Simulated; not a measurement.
A series of calculations on SbAs

### Relaxation

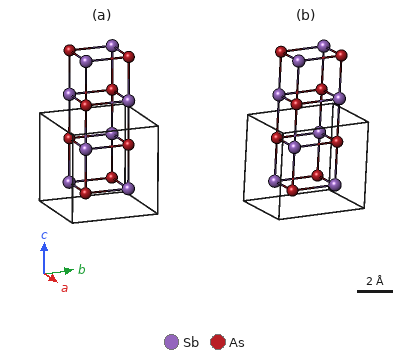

The structure of solid SbAs (set up in R3m) before (left) and after (right) a relaxation, at one scale.

Style: ball-and-stick. Shown: the conventional cell (4 times the calculation's cell), repeated 1 × 1 × 2 with one cell outlined, slightly off an axis. Lengths and directions refer to the drawn axes.

Case: relaxed at 50 GPa.

Method: DFT PBE, scalar-relativistic, plane waves, PAW. Set-up: plane-wave cutoff 420 eV; k-point mesh 15 × 15 × 15; occupations gaussian; smearing width 0.1 eV; target pressure 50 GPa; no spin polarisation; cell and atoms relaxed; force threshold 0.008 eV/Å; at most 50 steps.

### What changed between the two?

The atoms keep their places relative to the cell (all moves are under 0.005 Å). The drawn cell changes as follows: a = b = c 5.278 → 5.217 Å (−1.2 %), α 89.5° → 85.5°, β 89.5° → 85.5°, γ 89.5° → 85.5°; the volume changes by −4.3 %. Near-neighbour distances that change, for instance: As–Sb 2.638 → 2.608 Å. Among the angles between lasting bonds that change: As–Sb–As 89.5° → 85.5°, Sb–As–Sb 89.5° → 85.5°, As–Sb–As 90.5° → 94.5°. The space group stays R-3m (No. 166). The energy rises by 0.439 eV per cell of the calculation in 8 accepted moves (10 points after the start). With the target pressure of 50 GPa, the enthalpy E + pV changes by −52.3 meV per cell of the calculation. The largest force component goes from 0.0049 to under 0.0001 eV/Å. Pressure: 40.54 GPa at the start and 50.00 GPa at the end. The line search rejected the trial step at point 1 of the run, counted from 0. At 1 point the geometry stayed and the basis and grid were re-selected for the new cell (energy shift of 0.4 meV per cell of the calculation at most each time).

### Relaxation

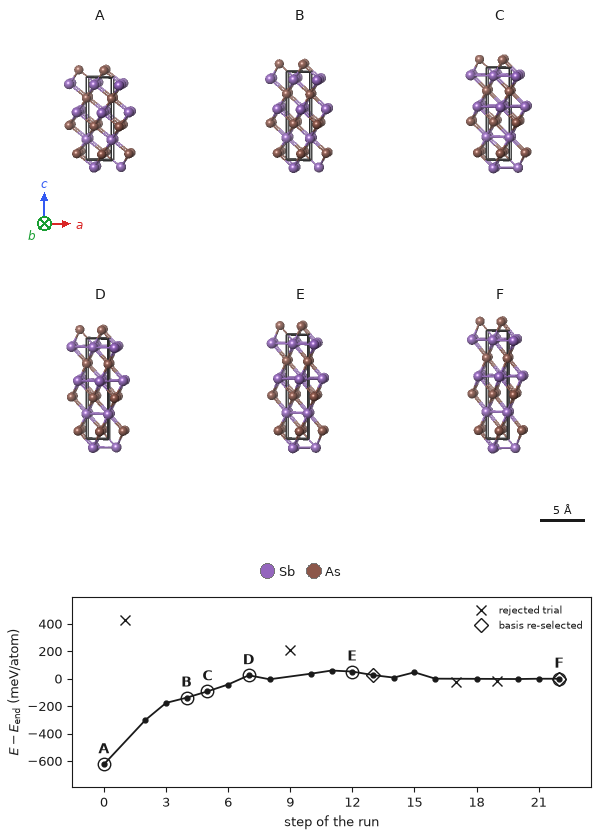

Frames of a relaxation of a crystal of SbAs (set up in R-3m), marked on the history of the run. Style: ball-and-stick. Shown: the conventional cell (3 times the calculation's cell), from a free direction. Lengths and directions refer to the drawn axes.

Case: relaxed at 90 GPa.

Computed with an electronic-structure code, DFT PBE, scalar-relativistic, plane waves, PAW. Set-up: plane-wave cutoff 420 eV; k-point mesh 15 × 15 × 15; occupations gaussian; smearing width 0.1 eV; target pressure 90 GPa; no spin polarisation; cell and atoms relaxed; force threshold 0.008 eV/Å; at most 50 steps.

**What happens along the run?**

The atoms keep their places relative to the cell (all moves are under 0.005 Å). The volume changes by −9.4 %, with a = b 3.448 → 2.870 Å (−16.8 %), c 9.461 → 12.385 Å (+30.9 %). Some distances before and after: As–As 3.448 → 2.870 Å, Sb–Sb 3.448 → 2.870 Å, As–Sb 2.540 → 2.647 Å. Among the angles between lasting bonds that change: As–Sb–As 85.5° → 65.7°, Sb–As–Sb 94.5° → 114.3°, As–Sb–As 94.5° → 114.3°. The space group stays R-3m (No. 166). After 16 accepted moves (22 points after the start) the energy has risen by 624 meV per atom. With the target pressure of 90 GPa, the enthalpy E + pV changes by −229 meV per atom. All forces vanish by symmetry, so only the cell relaxes. Pressure: 73.65 GPa at the start and 89.98 GPa at the end. The line search rejected the trial steps at points 1, 9, 17, 19 of the run, counted from 0. At 2 points the geometry stayed and the basis and grid were re-selected for the new cell (energy shift of 25.7 meV per atom at most each time). Energy changes below include the shifts from bases selected anew. From step 0 to 4: volume −6.4 %, energy +486 meV per atom. From step 4 to 5: volume −0.9 %, energy +45.6 meV per atom. From step 5 to 7: volume −2.1 %, energy +117 meV per atom. From step 7 to 12: volume −0.4 %, energy +27.2 meV per atom. From step 12 to 22: volume +0.2 %, energy −52.4 meV per atom.

```csv
step,"E − E(0), meV/atom","pressure, GPa","volume, Å³/atom",note
0,0.00,73.65,16.239,
1,1052.95,120.81,14.443,rejected
2,322.52,87.64,15.579,
3,447.63,92.62,15.316,
4,486.11,92.59,15.207,
5,531.67,91.94,15.074,
6,581.90,91.77,14.921,
7,649.06,92.10,14.761,
8,619.91,88.68,14.801,
9,833.36,94.14,14.440,rejected
10,660.72,89.58,14.724,
11,683.74,90.44,14.683,
12,676.23,89.98,14.696,
13,650.50,92.37,14.696,"same geometry, new basis"
14,632.23,90.81,14.711,
15,670.91,91.53,14.640,
16,624.47,89.66,14.721,
17,602.50,89.15,14.760,rejected
18,623.23,89.84,14.722,
19,608.35,89.68,14.754,rejected
20,621.83,89.96,14.724,
21,623.92,89.98,14.720,
22,623.84,89.98,14.720,"same geometry, new basis"
```

### Series

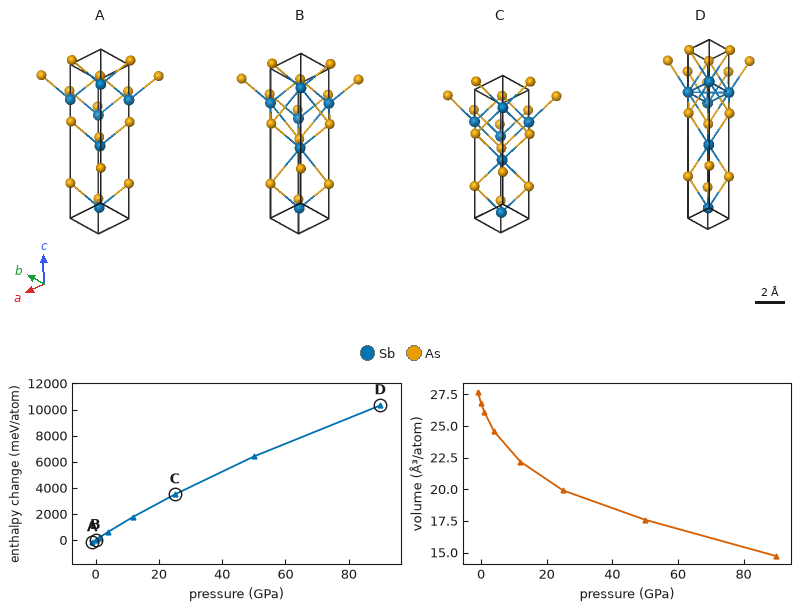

Members of a series of calculations on solid SbAs (set up in R3m), marked on the first curve. Style: ball-and-stick. Shown: the conventional cell (3 times the calculation's cell), from a free direction. Lengths and directions refer to the drawn axes.

Level of theory: DFT PBE, scalar-relativistic, plane waves, PAW. (plane-wave cutoff 420 eV; occupations gaussian; smearing width 0.1 eV; no spin polarisation) The k-mesh is chosen for each cell (12×12×12, 15×15×15).

**How does the crystal respond to pressure?**

The structure is relaxed at several pressures. A (pressure −1.0 GPa): enthalpy change −170 meV/atom, volume 27.71 Å³ per atom. B (pressure 0.0 GPa): enthalpy change 0.0 meV/atom, volume 26.80 Å³ per atom. C (pressure 25.0 GPa): enthalpy change 3499 meV/atom, volume 19.91 Å³ per atom. D (pressure 90.0 GPa): enthalpy change 10328 meV/atom, volume 14.72 Å³ per atom. The rest compares A with D. The drawn cell changes as follows: a = b 4.117 → 2.870 Å (−30.3 %), c 11.328 → 12.385 Å (+9.3 %); the volume changes by −46.9 %. Some distances before and after: Sb–Sb 4.117 → 2.870 Å, As–Sb 3.360 → 2.647 Å, As–Sb 2.759 → 2.647 Å. New contacts form: As–Sb (3.36 → 2.65 Å).

Timing: 8 of the runs behind this (inputs of 2 atoms) took 32 s to 2.3 min of wall time each (median 69 s), on one thread (processor not recorded). For example: PBE cell relaxation, 2.3 min. The program was a development build.
